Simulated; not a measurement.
# Sr2ZrO4: what the fields show

```xyz
14
Lattice="4.1500 0.0000 0.0000 0.0000 4.1500 0.0000 0.0000 0.0000 12.8064" Properties=species:S:1:pos:R:3 pbc="T T T"
Sr    0.0000    0.0000    4.5155
Sr    2.0750    2.0750   10.9187
Sr    2.0750    2.0750    1.8877
Sr    0.0000    0.0000    8.2909
Zr    0.0000    0.0000    0.0000
Zr    2.0750    2.0750    6.4032
O     0.0000    0.0000    2.1182
O     2.0750    2.0750    8.5214
O     2.0750    2.0750    4.2850
O     0.0000    0.0000   10.6882
O     0.0000    2.0750    0.0000
O     2.0750    0.0000    6.4032
O     2.0750    0.0000    0.0000
O     0.0000    2.0750    6.4032
```

Space group I4/mmm; a structure generated by program, which may or may not match a known phase; computed pressure about −2 GPa in this cell.

The calculation used DFT r2SCAN, scalar-relativistic, plane waves, PAW.

Core electrons are frozen (PAW), and the valence fields are smoothed inside the atomic spheres.

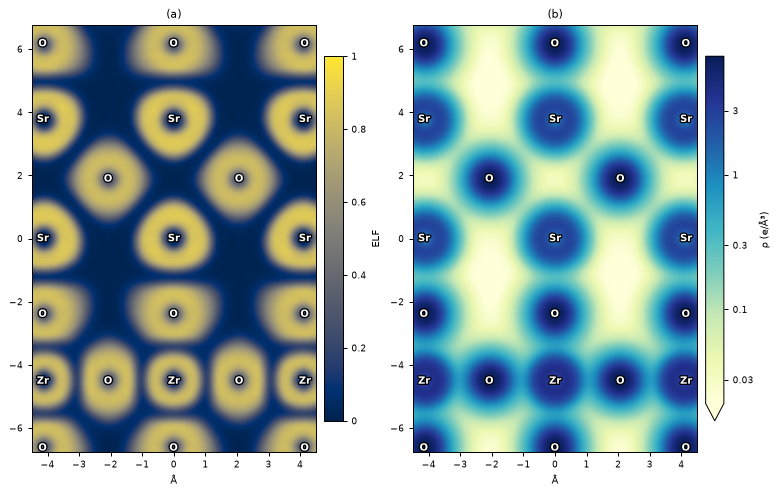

Figure 1. (a) ELF; (b) valence pseudo-density on the (100) plane of the conventional cell.

Q: What does the map show?

A: The plane passes through Sr, Zr and O nuclei. Zr–O (2.07 Å): ρ at the midpoint is about 0.7 e/Å³; the ELF peaks at about 0.85 in the valence shell of O, 0.6 Å from its nucleus, and drops to about 0.20 between the two atoms; no shared electron pair shows on this line. Sr–O (2.40 Å): the density is about 0.32 e/Å³ at the midpoint; the ELF peaks at about 0.85 in the valence shell of O, 0.7 Å from its nucleus, and drops to about 0.10 between the two atoms; a largely ionic contact. Zr–O (2.12 Å): the density is about 0.65 e/Å³ at the midpoint; the ELF peaks at about 0.85 in the valence shell of O, 0.6 Å from its nucleus, and drops to about 0.20 between the two atoms; no localised pair shows between them. Between the atoms the lowest density in this plane is 0.02 e/Å³. The features right at Sr and Zr lie inside the PAW spheres, where the map follows smoothed inner orbitals and isn't to be read closely.

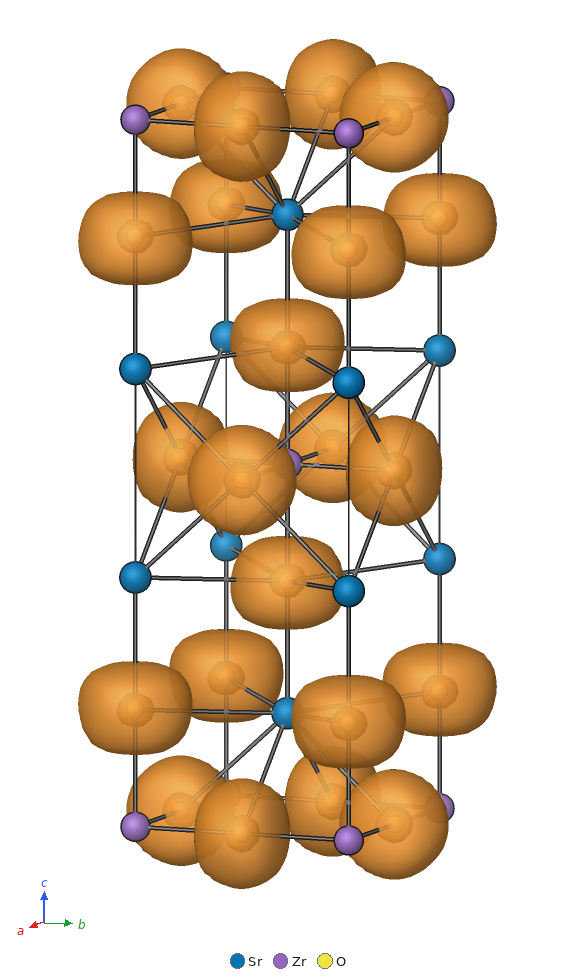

Figure 2. Isosurface of the electron localisation function at 0.65 (orange), seen at an oblique angle. Core shells and regions of very low density are left out. Sticks mark near contacts.

Q: Where are the electrons localised?

A: At this value the surface marks out eight regions wrapped around O (the valence shell of each), counted in one cell of 14 atoms. Any copies at cell faces, edges or corners count once.

Q: Does the calculation make it a metal, or give it a gap?

A: It is gapped, with a Kohn–Sham gap of 3.7 eV on the k-point mesh, an upper bound to the gap of this method.

Q: What Bader charges does the calculation give?

A: Electrons move from Sr and Zr towards O. Bader charges: Sr +1.60, Zr +2.62 and O −1.46 e.

Cost: a run of the r2SCAN single point behind this (7 atoms in its input) took 3.3 min of wall time on one thread of Arm Neoverse V1, with a peak memory of 1 GiB. Launch command: `dft run input.yaml --threads 1 --pin off --max-ram 2560MiB --backend cpu --events-out ev --progress --plain --runs-dir out`. The host was shared, and the program was a development build.
